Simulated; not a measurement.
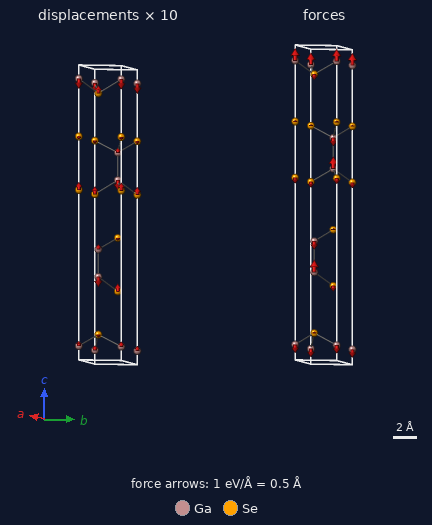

Left: a symmetric starting cell of GaSe, with red arrows for the displacements applied to it (without the part that the change of the cell carries along). Right: the displaced structure with the computed forces. Besides, the cell is strained by +6.8 % along c and −2.2 % across it (volume +2.2 %). Style: ball-and-stick. Shown: the conventional cell (3 times the calculation's cell), from a free direction. Lengths and directions refer to the drawn axes.

All numbers below come from DFT PBEsol, scalar-relativistic, plane waves, PAW. (plane-wave cutoff 420 eV; k-point mesh 9 × 9 × 9; occupations gaussian; smearing width 0.02 eV; no spin polarisation)

Q: How do the forces relate to the distortion?

A: Atoms are displaced by up to 0.09 Å (root mean square over those that move 0.06 Å) relative to the cell. No relaxation follows. The starting cell wasn't computed here and needn't be at equilibrium, so the pressure needn't be due to the change alone. The pressure is 1.3 GPa (not all of it need come from the change, since the unchanged cell can be under pressure at this level too). The principal stresses (compression positive) are −3.0 GPa along c and 3.5 GPa across it. The largest force is 2.2 eV/Å, on a Ga atom. The forces mostly point back along the displacements (cosine −0.96). Near-neighbour distances before and after: Ga–Ga 2.436 → 2.740 Å, Ga–Se 2.466 → 2.385 to 2.428 Å. The space group stays R3m (No. 160).

Run time: the PBEsol single point behind this (4 atoms in its input) took 36 s of wall time on one thread (processor not recorded). Command: `dft run input.yaml --threads 1 --pin off --max-ram 1331MiB --backend cpu --events-out ev --progress --plain --runs-dir out`. The program was a development build.
